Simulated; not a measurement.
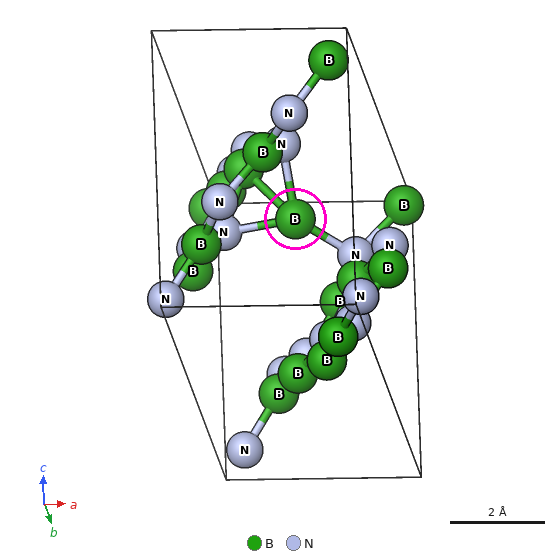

The figure gives a ball-and-stick picture of the atoms, viewed from a general direction. The lines enclose the supercell; boundary atoms appear with their images. The host is BN, in a cell of 24 sites, and the cell carries a charge of +2. A ring marks the defect's site.

### How does this supercell depart from the perfect host?

An interstitial boron atom. It is bonded to three N and one B (about 1.5 to 1.6 Å to N, 1.8 Å to B).

Computed with DFT PBE+D3(BJ), scalar-relativistic, plane waves, PAW. Settings: an energy cutoff of 420 eV, 2×2×2 k-mesh, Gaussian smearing of 0.01 eV, collinear spins.

### Is there a net moment in the defective cell?

Yes, a net moment of 1.0 μB per cell in this solution.

The atoms were relaxed in the host's cell with DFT PBE+D3(BJ), scalar-relativistic, plane waves, PAW.

Run time: the PBE+D3(BJ) relaxation behind this (25 atoms in its input) took 90 s (wall time) on 4 threads of Arm Neoverse V2, with a peak memory of 0.66 GiB. The machine was shared with other jobs. The program was a development build.
